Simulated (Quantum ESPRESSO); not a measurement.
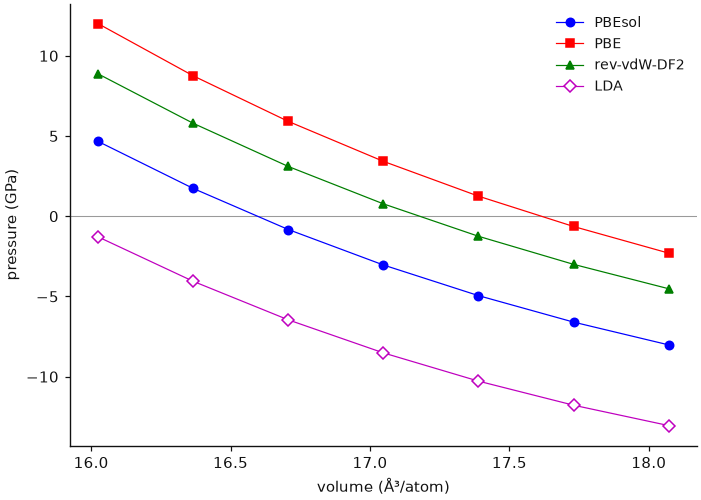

Calculation (Quantum ESPRESSO 7.5): plane-wave DFT, no spin polarisation; energies at scaled volumes of the given cell, shape and fractions fixed, counted from the fit's minimum, third-order Birch-Murnaghan fit. All runs: no spin polarisation.

- k mesh: 11×11×11
- occupations: Fermi–Dirac
- smearing width: 0.05 eV

Pressure against volume, with one curve for each functional, for Ag (space group Fm-3m).

Settings that differ: PBEsol: density cutoff 4460 eV, wave cutoff 1120 eV, potentials PseudoDojo-0.4.1-SR-PBEsol-standard; PBE: density cutoff 4900 eV, wave cutoff 612 eV, potentials GBRV-1.5-PBE; rev-vdW-DF2: density cutoff 4460 eV, wave cutoff 1120 eV, potentials PseudoDojo-0.4.1-SR-PBE-standard; LDA: density cutoff 4900 eV, wave cutoff 612 eV, potentials GBRV-1.5-LDA.

The fitted equilibrium volumes, smallest first, are LDA 16.026, PBEsol 16.618, rev-vdW-DF2 17.205, PBE 17.827 Å³/atom. The fitted bulk moduli, smallest first, are PBE 90.5, rev-vdW-DF2 102.3, PBEsol 120.4, LDA 141.4 GPa. For PBEsol, the pressure falls from 4.66 GPa at volume 16.03 Å³/atom to −8.02 GPa at 18.07 Å³/atom, and changes sign near 16.60 Å³/atom. For PBE, the pressure falls from 12.00 GPa at volume 16.03 Å³/atom to −2.30 GPa at 18.07 Å³/atom, and changes sign near 17.61 Å³/atom. For rev-vdW-DF2, the pressure falls from 8.87 GPa at volume 16.03 Å³/atom to −4.52 GPa at 18.07 Å³/atom, and changes sign near 17.18 Å³/atom.

Keep in mind: the fit and the printed pressures may not fully agree, or the minimum may lie near the end of the range (LDA); potentials made for another functional (rev-vdW-DF2).

Run times: 32 timed runs behind this took 5.9 s to 8.7 min of wall time each (median 13 s), on one thread of Arm Neoverse V1 or Arm Neoverse V2. Of these: LDA single point (7 runs), 5.9 to 6 s each; PBE single point (7 runs), 6.2 to 6.8 s each; LDA equation of state, 42 s; PBE equation of state, 46 s; PBEsol equation of state, 97 s; rev-vdW-DF2 equation of state, 8.7 min. Launch command: `OMP_NUM_THREADS=1 pw.x -in pw.in > pw.out`. This isn't a like-for-like benchmark. The hosts were shared with other jobs.
